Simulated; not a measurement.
# A series of single points on AlN

System: AlN (P6₃mc, 4 atoms in the cell).
Method: Kohn-Sham DFT of a periodic cell, BLYP, built-in PAW, no spin polarisation.

The 7 runs differ only in the geometry, by an even scaling of the cell at fixed fractional positions. The structure derives from an entry of the Crystallography Open Database.

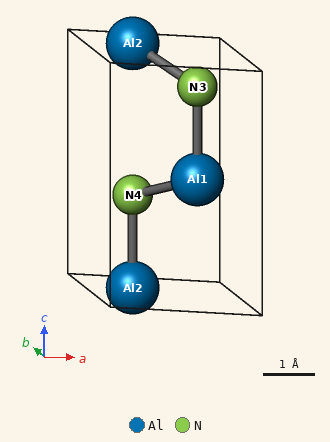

Figure 1. The structure of run 4 (ball-and-stick view of the cell of the calculation, seen slightly off an axis; atoms are numbered from 1 in the order of the input).

## Input of run 4
```yaml
crystal:
  lattice:
    - [3.113, 0.0, 0.0]
    - [-1.5565, 2.695937082, 0.0]
    - [0.0, 0.0, 4.981]
  atoms:
    - { symbol: Al, position: [0.6666666667, 0.3333333333, 0.5] }
    - { symbol: Al, position: [0.3333333333, 0.6666666667, 0.0] }
    - { symbol: "N", position: [0.6666666667, 0.3333333333, 0.88] }
    - { symbol: "N", position: [0.3333333333, 0.6666666667, 0.38] }
hamiltonian:
  xc: blyp
  pseudopotentials: { kind: paw }
kpoints:
  mp_grid: { grid: [10, 10, 6] }
scf:
  occupations: { method: fermi_dirac, width: 0.05 }
output:
  forces: true
  stress: true
  eigenvalues: true
```

Command:
```bash
dft run input.yaml --threads 2 --pin off --max-ram 5120MiB --backend cpu --events-out ev --progress --plain --runs-dir out
```

Run 6 differs from it as follows:
```diff
-    - [3.113, 0.0, 0.0]
-    - [-1.5565, 2.695937082, 0.0]
-    - [0.0, 0.0, 4.981]
+    - [3.1539652241, 0.0, 0.0]
+    - [-1.576982612, 2.7314140067, 0.0]
+    - [0.0, 0.0, 5.0465469904]
```

## Results, with one run withheld

| run | volume per atom (Å³) | free energy per atom, from the lowest run given (meV) | pressure (GPa) | gap on the mesh (eV) |
| --- | --- | --- | --- | --- |
| 1 | 9.824 | 59.12 | 21.28 | 5.08 |
| 2 | 10.033 | 34.91 | 15.91 | 4.88 |
| 3 | 10.242 | 17.39 | 11.03 | 4.69 |
| 4 | 10.451 | 5.95 | 6.59 | 4.51 |
| 5 | 10.660 | 0.00 | 2.56 | 4.33 |
| 6 | 10.869 | ? | ? | ? |
| 7 | 11.078 | 2.72 | −4.42 | 3.99 |

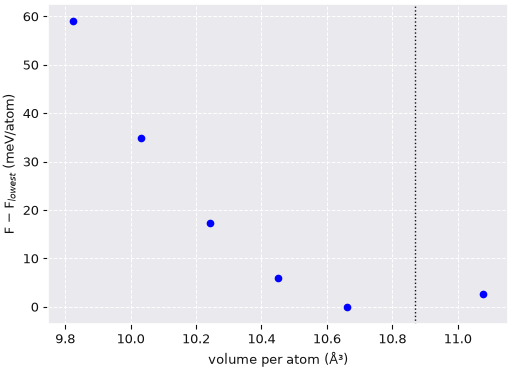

Figure 2. Free energy per atom of the runs given; the dotted line marks run 6.

What should run 6 give?

A cubic polynomial in V^(−2/3) (the Birch–Murnaghan form), fitted to the 6 runs given, misses them by at most 0.01 meV per atom. With x = V^(−2/3) − 0.21032 Å⁻², it reads F = 9.8187 + 3837.2 x + 3.3547e+05 x² − 81242 x³ (meV per atom). At run 6 it gives −0.92 meV per atom, and the run itself gives −0.91. The slope of the fit gives a pressure −dF/dV of −1.10 GPa there, and the run prints −1.09 GPa. The fit has its minimum at 10.804 Å³ per atom, where V d²F/dV² gives 186 GPa. Cell shape and fractional positions are held, so this is the stiffness under even scaling; the relaxed bulk modulus wasn't computed. The gap on the mesh goes, without turning, from 5.08 eV in run 1 to 3.99 eV in run 7; run 6 has 4.16 eV. These are gaps of this functional on this mesh, which can miss the band edges; they aren't the measured gap.

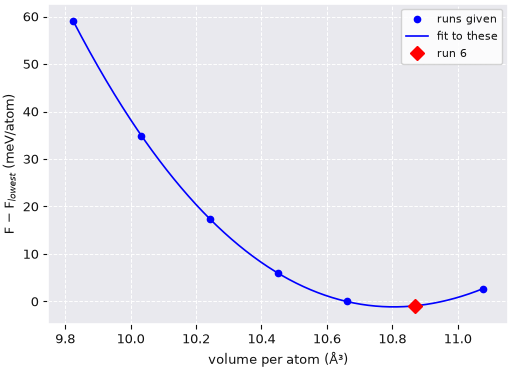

Figure 3. The fit and the withheld run.

## Output, shortened to warnings, some set-up lines, iterations and results (run 6)
```
Basis set: ecut = 420 eV, 845 PW (Γ), exchange–correlation on 48×48×72 points (8 copies of the dense FFT grid, shifted against one another)
Symmetry: 12 space group operations
k-points: 56 of 600 (time reversal used)
Initial density: superposition of atomic densities (neutral atoms: chi_scale 0, normalization atom), corrected by the library's trained network
[...]
SCF iter   1: F=—  HF=-1858.296325 eV  |F-HF|=—  |Δ(HF+E_count)|=         —  Δρ=1.89e-2  dr2=1.43e-1  ethr=1.77e-3  ⟨swp⟩=5.6  Hψ=4360  notcnv=0
SCF iter   2: F=—  HF=-1858.254322 eV  |F-HF|=—  |Δ(HF+E_count)|=   4.20e-2  Δρ=1.75e-3  dr2=1.57e-3  ethr=8.95e-4  ⟨swp⟩=2.9  Hψ=1742  notcnv=0
SCF iter   3: F=—  HF=-1858.254097 eV  |F-HF|=—  |Δ(HF+E_count)|=   2.25e-4  Δρ=5.95e-4  dr2=1.49e-4  ethr=9.80e-6  ⟨swp⟩=2.1  Hψ=1081  notcnv=0
SCF iter   4: F=—  HF=-1858.254138 eV  |F-HF|=—  |Δ(HF+E_count)|=   4.06e-5  Δρ=5.72e-5  dr2=7.01e-7  ethr=9.32e-7  ⟨swp⟩=2.7  Hψ=1191  notcnv=0
SCF iter   5: F=—  HF=-1858.254302 eV  |F-HF|=—  |Δ(HF+E_count)|=   1.65e-4  Δρ=1.48e-5  dr2=6.99e-8  ethr=6.25e-10  ⟨swp⟩=3.2  Hψ=2948  notcnv=0
SCF iter   6: F=-1858.254302 eV  HF=-1858.254302 eV  |F-HF|=5.05e-11  |Δ(HF+E_count)|=   1.37e-8  Δρ=2.04e-6  dr2=8.76e-10  ethr=4.37e-10  ⟨swp⟩=2.1  Hψ=2342  notcnv=0
SCF 1 converged in 6 iterations: F = -1858.254302 eV  dr2 = 8.76e-10
SCF converged after 6 iterations
Free energy (F): -1858.254302 eV
Harris-Foulkes:  -1858.254302 eV  (|F-HF|=5.05e-11)
Internal energy: -1858.254302 eV  (E = F + TS)
E sigma→0 (E₀):  -1858.254302 eV
Fermi energy:    9.203243 eV
--- Per-component energies (eV) ---
  E_band       = 32.157387
  E_kinetic    = 317.744294
  E_local      = -462.504494  (includes V_loc(G=0)·N_el)
  E_nonlocal   = 112.601852
  E_hartree    = 161.316894
  E_xc         = -199.835863
  E_vxc        = -210.670287  (∫ρ·V_xc dr)
  E_paw        = -1203.627542  (= ΣΔE_a)
  E_vpaw       = -47.647390  (= ΣTr[D̂ρ^β])
  E_aug_tail   = 0.000196  (compensation charges beyond the density's cutoff)
  E_ewald      = -583.978462
  E_core_change = 0.028823  (= ΣΔE_core)
  E_smearing   = -0.000000  (= −TS)
  E_closure    = -0.000000  (closes the sum)
  Σ components = -1858.254302   (vs F -1858.254302, Δ=0.00e0)
--- Forces (eV/Å), atoms counted from 1 ---
  atom   1  Al     0.00000000     0.00000000    -0.08463435
  atom   2  Al    -0.00000000    -0.00000000    -0.08463435
  atom   3  N      0.00000000    -0.00000000     0.08465059
  atom   4  N      0.00000000     0.00000000     0.08465059
  max |Σ_I F_I| component: 3.25e-5 eV/Å
--- Stress (GPa, compression-positive) ---
       -1.847605       0.000000       0.000000
        0.000000      -1.847605      -0.000000
        0.000000      -0.000000       0.415874
  P = ⅓ Tr σ = -1.0931 GPa (-10.931 kbar)
```

Notes: Points of doubt noted for this run: forces on files of another functional.

Timing: 7 timed runs behind this (BLYP single point; inputs of 4 atoms) needed 1.2 to 1.3 s of wall time each (median 1.3 s), on 2 threads of Arm Neoverse V2. The hosts were shared, and the program was a development build.
